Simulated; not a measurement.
Consider In.

```yaml
crystal:
  lattice:
    - [3.32679, 0.00000, 0.00000]
    - [-1.66339, 2.88108, 0.00000]
    - [0.00000, 0.00000, 10.88382]
  atoms:
    - { symbol: In, position: [0.00000, 0.00000, 0.00000] }
    - { symbol: In, position: [0.33333, 0.66667, 0.25000] }
    - { symbol: In, position: [0.00000, 0.00000, 0.50000] }
    - { symbol: In, position: [0.66667, 0.33333, 0.75000] }
```

Space group P6₃/mmc; a cell that goes back to a database of computed crystals (as listed there, or changed since), not necessarily the ambient phase.

Method: DFT PBE+D3(BJ), scalar-relativistic, plane waves, PAW.

> Predict the valence pseudo-density and electron localisation function between the atoms.

In–In (3.33 Å): ρ at the midpoint is about 0.13 e/Å³; the ELF is about 0.25 at the midpoint: no localised pair shows between them.

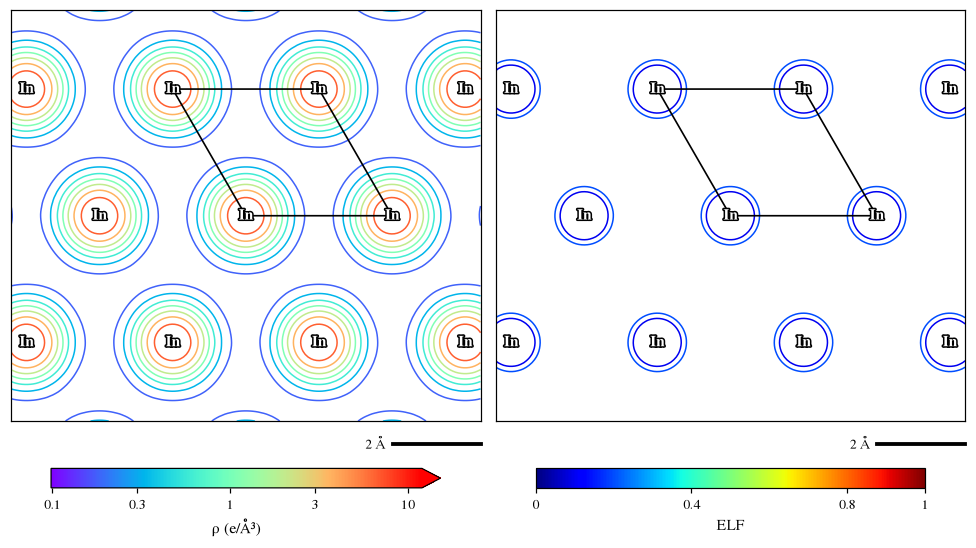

Computed valence pseudo-density and electron localisation function on the (001) plane of the conventional cell, in this order. 

The density is the valence pseudo-density of a PAW calculation; it isn't the true density close to the nuclei.

Run time: a run of the PBE+D3(BJ) cell relaxation behind this (4 atoms in its input) needed 1.8 min (wall time) on one thread of Intel Xeon Platinum 8488C (Sapphire Rapids), with a peak memory of 0.49 GiB. The host was shared, and the program was a development build.
